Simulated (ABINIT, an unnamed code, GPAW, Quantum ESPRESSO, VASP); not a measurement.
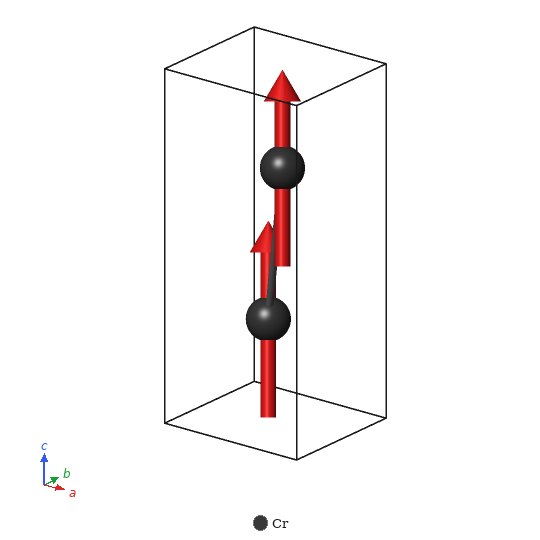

Cr, hexagonal close-packed (Mg type), space group P6₃/mmc (No. 194), a = 2.714 Å, b = 2.714 Å, c = 4.410 Å, α = 90.00°, β = 90.00°, γ = 120.00°. The run's cell of 2 atoms, with the site moments from VASP (PBE potentials, release 64 Cr_pv) as arrows (above 0.25 μB; red up, blue down). The cell is a structure as deposited in the Crystallography Open Database. This isn't the form of Cr at room conditions, which is bcc.

One fixed geometry in five programs or potential sets. Alike in all runs: functional PBE; k mesh 11 × 11 × 6 on the run's cell of 2 atoms; occupations fermi-dirac, width 0.05 eV; collinear spin, ferromagnetic start; no spin-orbit coupling. All runs are metallic.

| program | pressure (GPa) | net moment (μB per cell of 2) |
| --- | --- | --- |
| VASP (PBE potentials, release 64 Cr_pv) | -25.5 | 1.77 |
| Quantum ESPRESSO (SSSP 1.3 efficiency) | -25.1 | 1.84 |
| ABINIT (JTH PAW PBE v2.0) | ? | ? |
| GPAW (PAW data 1.2.1) | -25.4 | 1.93 |
| unnamed-code LAPW (all-electron) | -25.5 | 1.73 |

**Estimate the row of ABINIT (JTH PAW PBE v2.0).**

A pressure of -25.4 GPa and a moment of 1.71 μB. The other rows span -25.5 to -25.1 GPa and 1.73 to 1.93 μB.

**Is this cell larger or smaller than the equilibrium cell of this functional?**

Larger: all pressures given are negative (-25.5 to -25.1 GPa), so its volume would shrink.

Plane-wave pressures hold the error of each finite cutoff. Each run keeps the magnetic state that it reached from a ferromagnetic start.

How long it took:

|  | VASP | Quantum ESPRESSO | ABINIT | GPAW | unnamed code |
| --- | --- | --- | --- | --- | --- |
| wall time | – | – | – | – | 33 s |
| run on | 1 core | 2 cores (one MPI rank each) | 1 thread | 1 thread | 2 threads |
| processor | Intel Xeon Platinum 8488C (Sapphire Rapids) | Arm Neoverse V1 | Arm Neoverse V1 | Arm Neoverse V1 | Arm Neoverse V2 |
| launch command | `mpirun -np 1 vasp_std > vasp.out` | `OMP_NUM_THREADS=1 mpirun -n 2 pw.x -nk 2 -in pw.in > pw.out` | `abinit run.abi > log 2>&1` | `OMP_NUM_THREADS=1 python run.py` | `dft run input.yaml --threads 2 --pin off --max-ram 6144MiB --backend cpu --events-out ev --progress --plain --runs-dir out` |

Time is that of a single run on a shared host, so it is rough. A run may also have computed things that aren't shown. The unnamed code was a development build. The version of Quantum ESPRESSO was 7.5.
